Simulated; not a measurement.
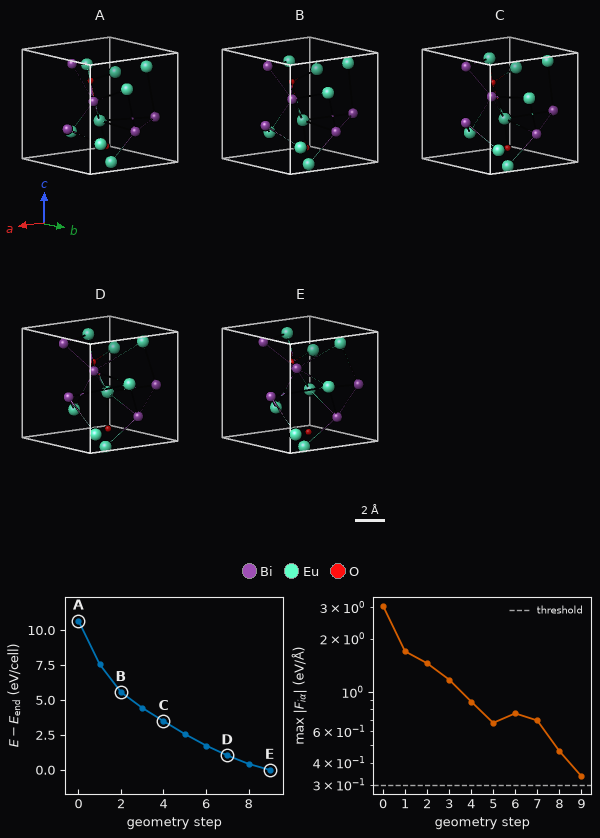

Frames of a relaxation of an amorphous cell of composition Eu4Bi2O (coarse preliminary run), marked on the history of the run. A ball-and-stick model of the cell of the calculation, seen from a free direction.

All numbers below come from an electronic-structure code, DFT PBEsol, scalar-relativistic, plane waves, PAW. (plane-wave cutoff 420 eV; k-point mesh 1 × 1 × 1; occupations gaussian; smearing width 0.1 eV; collinear spin; atoms relaxed in a fixed cell; force threshold 0.3 eV/Å; at most 10 steps)

> What happens along the run?

The relaxation stopped without meeting its thresholds, so the last structure isn't shown to be converged. It used up its limit of 10 steps. The energy falls by 10.687 eV per cell of the calculation in 9 geometry steps. Largest force component: 3.1 eV/Å at the start, 0.34 eV/Å at the end. The atom that moves furthest is an Eu atom (1.39 Å along [1 2 −3]). By element the largest moves are Eu 1.39 Å, Bi 0.92 Å, O 0.51 Å. The cell doesn't change. Some distances before and after: Eu–Eu 2.734 → 4.273 Å, Bi–Eu 4.576 → 3.476 Å, Eu–Eu 2.745 → 3.798 Å, Eu–O 2.683 → 3.719 Å. Near contacts open, among them: Eu–O (2.68 → 3.72 Å). Among the angles between lasting bonds that change: Eu–Bi–Eu 150.4° → 92.3°, Eu–Bi–Eu 101.2° → 146.8°, Bi–Eu–Bi 126.0° → 168.1°. Cost: 42 s on 8 threads of Arm Neoverse V2 (shared host), peak memory 0.83 GiB. From step 0 to 2: a Bi atom moves most (0.36 Å), energy −5.119 eV per cell of the calculation. From step 2 to 4: an Eu atom moves most (0.39 Å), energy −2.071 eV per cell of the calculation. From step 4 to 7: an Eu atom moves most (0.51 Å), energy −2.455 eV per cell of the calculation. From step 7 to 9: an Eu atom moves most (0.39 Å), energy −1.041 eV per cell of the calculation.

```csv
step,"E − E(0), meV/atom","largest force component, eV/Å"
0,0.00,3.0659
1,-223.30,1.6974
2,-365.68,1.4542
3,-445.95,1.1759
4,-513.63,0.8846
5,-579.53,0.6707
6,-638.42,0.7586
7,-688.98,0.6919
8,-732.33,0.4656
9,-763.34,0.3360
```

Limits of the set-up: the periodic images lie only 7.7 Å apart, so the values are limited by the cell's size; 4f states are treated without a Hubbard U.
